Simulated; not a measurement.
# NbN: a failed or faulty run and its cure

System: NbN (Fm-3m, 2 atoms in the cell).
Method of run A: DFT, PBE, plane waves, PAW, no spin polarisation.

The structure derives from an entry of the Crystallography Open Database. Some settings of this run were made unusual or wrong on purpose. Text and figures count atoms from 1; the logs count them from 0 in places.

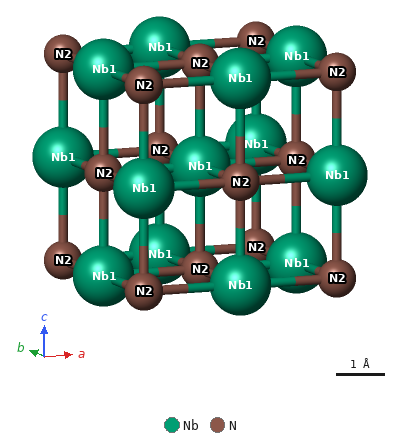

Fig. 1: The structure as given in the input (ball-and-stick view of the cell 4 times as large as that of the calculation, set on its symmetry axes, seen slightly off an axis; atoms are numbered from 1 in the order of the input).

### The input, run A
```yaml
crystal:
  lattice:
    - [0.0, 2.1967392243, 2.1967392243]
    - [2.1967392243, 0.0, 2.1967392243]
    - [2.1967392243, 2.1967392243, 0.0]
  atoms:
    - { symbol: Nb, position: [0.5, 0.5, 0.5] }
    - { symbol: "N", position: [0.0, 0.0, 0.0] }
basis:
  ecutwfc: 420
kpoints:
  mp_grid: { grid: [1, 1, 1] }
hamiltonian:
  xc: pbe
scf:
  occupations: { method: fermi_dirac, width: 0.15 }
  max_iter: 75
output:
  forces: true
  eigenvalues: true
  stress: true
```

Launched with:
```bash
dft run input.yaml --threads 1 --pin off --max-ram 3072MiB --backend cpu --events-out ev --progress --plain --runs-dir out
```

Hardware: 1 thread of AMD EPYC (Zen 5), 64 GiB of memory available, shared host.

### Output, shortened to warnings, some set-up lines, iterations and results (run A)
```
Basis set: ecut = 420 eV, 411 PW (Γ), exchange–correlation on 48×48×48 points (8 copies of the dense FFT grid, shifted against one another)
Symmetry: 48 space group operations
k-points: 1
Initial density: superposition of atomic densities (neutral atoms: chi_scale 0, normalization atom), corrected by the library's trained network
[...]
SCF iter   1: F=—  HF=-4922.401367 eV  |F-HF|=—  |Δ(HF+E_count)|=         —  Δρ=2.17e-1  dr2=1.13e1  ethr=1.77e-3  ⟨swp⟩=5.0  Hψ=61  notcnv=0
SCF iter   2: F=—  HF=-4940.133789 eV  |F-HF|=—  |Δ(HF+E_count)|=    1.77e1  Δρ=7.00e-1  dr2=1.38e2  ethr=1.77e-3  ⟨swp⟩=4.0  Hψ=39  notcnv=0  defer=1  recentre
SCF iter   3: F=—  HF=-4920.935927 eV  |F-HF|=—  |Δ(HF+E_count)|=    1.92e1  Δρ=9.53e-2  dr2=2.14e0  ethr=1.77e-3  ⟨swp⟩=3.0  Hψ=30  notcnv=0
SCF iter   4: F=—  HF=-4921.474571 eV  |F-HF|=—  |Δ(HF+E_count)|=   5.39e-1  Δρ=2.67e-1  dr2=1.87e1  ethr=1.77e-3  ⟨swp⟩=2.0  Hψ=24  notcnv=0  recentre
SCF iter   5: F=—  HF=-4921.791704 eV  |F-HF|=—  |Δ(HF+E_count)|=   3.17e-1  Δρ=1.84e-1  dr2=9.10e0  ethr=1.77e-3  ⟨swp⟩=2.0  Hψ=22  notcnv=0
[... 5 lines ...]
SCF iter  11: F=—  HF=-4920.934817 eV  |F-HF|=—  |Δ(HF+E_count)|=   1.21e-4  Δρ=8.18e-4  dr2=1.88e-4  ethr=4.38e-6  ⟨swp⟩=1.0  Hψ=13  notcnv=0
SCF iter  12: F=—  HF=-4920.934814 eV  |F-HF|=—  |Δ(HF+E_count)|=   3.30e-6  Δρ=9.39e-5  dr2=2.40e-6  ethr=1.04e-6  ⟨swp⟩=1.0  Hψ=13  notcnv=0
SCF iter  13: F=—  HF=-4920.934803 eV  |F-HF|=—  |Δ(HF+E_count)|=   1.09e-5  Δρ=5.64e-5  dr2=8.67e-7  ethr=1.33e-8  ⟨swp⟩=1.0  Hψ=13  notcnv=0
SCF iter  14: F=-4920.934803 eV  HF=-4920.934803 eV  |F-HF|=1.37e-8  |Δ(HF+E_count)|=   1.73e-8  Δρ=7.96e-6  dr2=1.60e-8  ethr=5.56e-10  ⟨swp⟩=3.0  Hψ=42  notcnv=0
SCF 1 converged in 14 iterations: F = -4920.934803 eV  dr2 = 1.60e-8
SCF converged after 14 iterations
Free energy (F): -4920.934803 eV
Harris-Foulkes:  -4920.934803 eV  (|F-HF|=1.37e-8)
Internal energy: -4919.849900 eV  (E = F + TS)
E sigma→0 (E₀):  -4920.392352 eV
Entropy (-TS):   -1.084902 eV (-542.451 meV/atom)
Fermi energy:    18.712870 eV
--- Per-component energies (eV) ---
  E_band       = 19.406126
  E_kinetic    = 556.586541
  E_local      = -743.724947  (includes V_loc(G=0)·N_el)
  E_nonlocal   = 167.628285
  E_hartree    = 230.164849
  E_xc         = -237.155266
  E_vxc        = -291.396559  (∫ρ·V_xc dr)
  E_paw        = -3203.585289  (= ΣΔE_a)
  E_vpaw       = -130.017136  (= ΣTr[D̂ρ^β])
  E_aug_tail   = 0.000115  (compensation charges beyond the density's cutoff)
  E_ewald      = -1689.764189
  E_smearing   = -1.084902  (= −TS)
  E_closure    = -0.000000  (closes the sum)
  Σ components = -4920.934803   (vs F -4920.934803, Δ=0.00e0)
--- Forces (eV/Å), atoms counted from 1 ---
  atom   1  Nb     0.00000000     0.00000000     0.00000000
  atom   2  N     -0.00000000    -0.00000000    -0.00000000
  max |Σ_I F_I| component: 3.88e-25 eV/Å
--- Stress (GPa, compression-positive) ---
      119.755683      -0.000000      -0.000000
       -0.000000     119.755683       0.000000
        0.000000      -0.000000     119.755683
  P = ⅓ Tr σ = 119.7557 GPa (1197.557 kbar)
```

**Diagnose this run and give a change of the input that cures it.**

A setting was made wrong on purpose: one k-point for a small cell (`kpoints.mp_grid.grid`). One point cannot sample the zone of a small cell. The program still converged, but the numbers can't be taken as results for the intended system. Results for this metal are sensitive to the k-point mesh.

A run of the same system that converges differs from this input as follows (lines with − go, lines with + come):
```diff
-  mp_grid: { grid: [1, 1, 1] }
+  mp_grid: { grid: [16, 16, 16] }
-  max_iter: 75
```

### Output, shortened to warnings, some set-up lines, iterations and results (run B)
```
Basis set: ecut = 420 eV, 411 PW (Γ), exchange–correlation on 48×48×48 points (8 copies of the dense FFT grid, shifted against one another)
Symmetry: 48 space group operations
k-points: 145 of 4096
Initial density: superposition of atomic densities (neutral atoms: chi_scale 0, normalization atom), corrected by the library's trained network
[...]
SCF iter   1: F=—  HF=-4938.237840 eV  |F-HF|=—  |Δ(HF+E_count)|=         —  Δρ=1.86e-3  dr2=2.64e-4  ethr=1.77e-3  ⟨swp⟩=5.1  Hψ=21485  notcnv=0  defer=11
SCF iter   2: F=—  HF=-4938.237965 eV  |F-HF|=—  |Δ(HF+E_count)|=   1.24e-4  Δρ=1.05e-3  dr2=8.89e-5  ethr=1.46e-6  ⟨swp⟩=2.3  Hψ=4726  notcnv=0  defer=11
SCF iter   3: F=—  HF=-4938.238067 eV  |F-HF|=—  |Δ(HF+E_count)|=   1.02e-4  Δρ=1.90e-4  dr2=6.12e-6  ethr=4.94e-7  ⟨swp⟩=2.3  Hψ=2995  notcnv=0  defer=11
SCF iter   4: F=—  HF=-4938.238066 eV  |F-HF|=—  |Δ(HF+E_count)|=   1.17e-6  Δρ=6.32e-5  dr2=5.09e-7  ethr=3.40e-8  ⟨swp⟩=1.6  Hψ=2950  notcnv=0  defer=11
SCF iter   5: F=-4938.238066 eV  HF=-4938.238066 eV  |F-HF|=4.93e-9  |Δ(HF+E_count)|=   1.40e-7  Δρ=8.08e-6  dr2=7.41e-9  ethr=2.83e-9  ⟨swp⟩=2.3  Hψ=3550  notcnv=0  defer=11
SCF iter   6: F=-4938.238066 eV  HF=-4938.238066 eV  |F-HF|=1.29e-9  |Δ(HF+E_count)|=   1.25e-9  Δρ=3.56e-6  dr2=1.64e-9  ethr=4.12e-11  ⟨swp⟩=3.6  Hψ=7787  notcnv=0
SCF 1 converged in 6 iterations: F = -4938.238066 eV  dr2 = 1.64e-9
SCF converged after 6 iterations
Free energy (F): -4938.238066 eV
Harris-Foulkes:  -4938.238066 eV  (|F-HF|=1.29e-9)
Internal energy: -4938.166646 eV  (E = F + TS)
E sigma→0 (E₀):  -4938.202356 eV
Entropy (-TS):   -0.071420 eV (-35.710 meV/atom)
Fermi energy:    20.592034 eV
--- Per-component energies (eV) ---
  E_band       = -9.817928
  E_kinetic    = 529.105541
  E_local      = -722.518001  (includes V_loc(G=0)·N_el)
  E_nonlocal   = 163.844029
  E_hartree    = 218.693996
  E_xc         = -237.404971
  E_vxc        = -291.848232  (∫ρ·V_xc dr)
  E_paw        = -3200.123151  (= ΣΔE_a)
  E_vpaw       = -125.788858  (= ΣTr[D̂ρ^β])
  E_aug_tail   = 0.000099  (compensation charges beyond the density's cutoff)
  E_ewald      = -1689.764189
  E_smearing   = -0.071420  (= −TS)
  E_closure    = 0.000000  (closes the sum)
  Σ components = -4938.238066   (vs F -4938.238066, Δ=0.00e0)
--- Forces (eV/Å), atoms counted from 1 ---
  atom   1  Nb     0.00000000    -0.00000000     0.00000000
  atom   2  N     -0.00000000     0.00000000    -0.00000000
  max |Σ_I F_I| component: 3.69e-29 eV/Å
--- Stress (GPa, compression-positive) ---
        6.447541      -0.000000       0.000000
       -0.000000       6.447541       0.000000
        0.000000      -0.000000       6.447541
  P = ⅓ Tr σ = 6.4475 GPa (64.475 kbar)
```

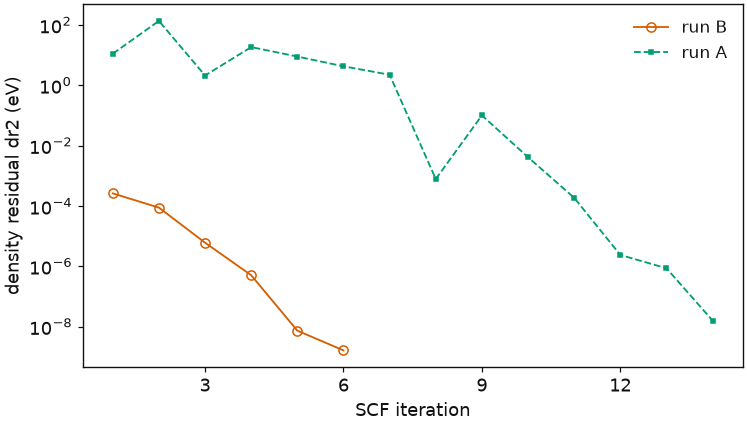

Fig. 2: Convergence of the two runs: density residual dr2 against the SCF iteration. Run B takes 6 iterations in all, and run A takes 14.

### The two runs side by side

```csv
quantity,run A,run B
outcome,converged,converged
free energy per atom (eV),−2460.4674,−2469.1190
"energy per atom, smearing taken to zero (eV)",−2460.1962,−2469.1012
gap on the mesh (eV),0.00,0.00
pressure (GPa),119.76,6.45
largest force (eV/Å),0.000,0.000
SCF iterations,14,6
irreducible k-points,1,145
plane waves at Γ,411,411
```

The free energy of run B is 8651.6 meV per atom lower, which comes mainly from the change of mesh; a solver setting shouldn't move a converged energy. The pressure goes from 119.76 to 6.45 GPa. The SCF takes 6 iterations against 14. The irreducible k-points go from 1 to 145.

Notes on run B: Results for this metal are sensitive to the k-point mesh. The cell is under a pressure of 6.4 GPa at this level, so it is not at its equilibrium volume.

Run times: of two timed runs behind this (inputs of 2 atoms), the shorter took 0.26 s of wall time and the longer 1.4 s, on one thread of AMD EPYC 9R45 (Zen 5). For example: PBE single point, 1.4 s. The machines were shared with other jobs. The program was a development build.
